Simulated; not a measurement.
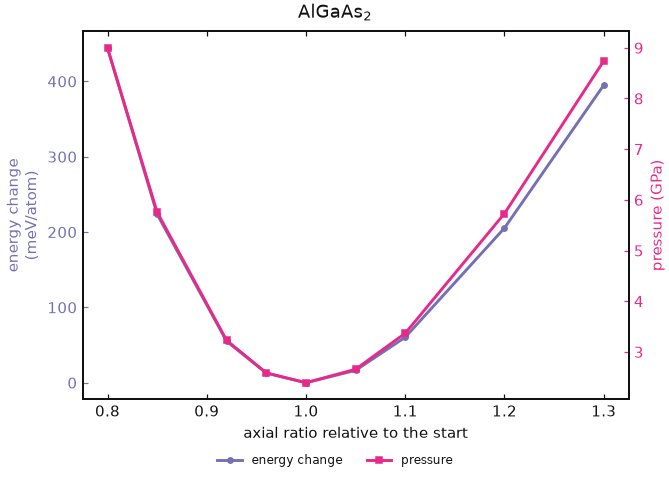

Caption: Energy change and pressure against relative axial ratio for AlGaAs₂, space group R3m (No. 160).

The energy change is 444 meV/atom at relative axial ratio 0.80 and 395 meV/atom at 1.30; the lowest computed point is at relative axial ratio 1.00 (0 meV/atom). The pressure goes from 8.995 GPa at relative axial ratio 0.80 to 8.741 GPa at 1.30, not monotonically, with a low of 2.393 GPa at 1.00.

Method: deformation of a crystal at fixed volume, lengths along the axis scaled against those across it, fractional coordinates fixed, by plane-wave density functional theory with PAW datasets, free energies less that of the undisturbed cell, pressure positive in compression; scalar-relativistic. Level: PBE, no spin polarisation.

wave cutoff 420 eV; k mesh 9×9×9; occupations Gaussian; smearing width 0.05 eV; k shift (0, 0, 0) (mesh steps); start as given; path axial; axis direction (0, 0, 1) (Cartesian unit vector).

Structure:
```yaml
crystal:
  lattice:
    - [2.00566, 1.15797, 6.54588]
    - [-2.00566, 1.15797, 6.54588]
    - [0.00000, -2.31594, 6.54588]
  atoms:
    - { symbol: Al, position: [0.99976, 0.99976, 0.99976] }
    - { symbol: Ga, position: [0.50013, 0.50013, 0.50013] }
    - { symbol: As, position: [0.12484, 0.12484, 0.12484] }
    - { symbol: As, position: [0.62527, 0.62527, 0.62527] }
```

Note: gap closes along the scan on a mesh chosen for the insulator; odd k mesh can miss points on the zone edge; reference crystal is not relaxed; the atomic fractions, and in a volume scan the shape, are frozen while scaling, which makes layered, chain and framework solids too stiff.

Timing: 9 of the runs behind this (PBE single point; inputs of 4 atoms) needed 7.2 to 8.5 s of wall time each (median 7.6 s), on one thread (processor not recorded). Launch command: `dft run input.yaml --threads 1 --pin off --max-ram 1228MiB --backend cpu --events-out ev --progress --plain --runs-dir out`. The program was a development build.
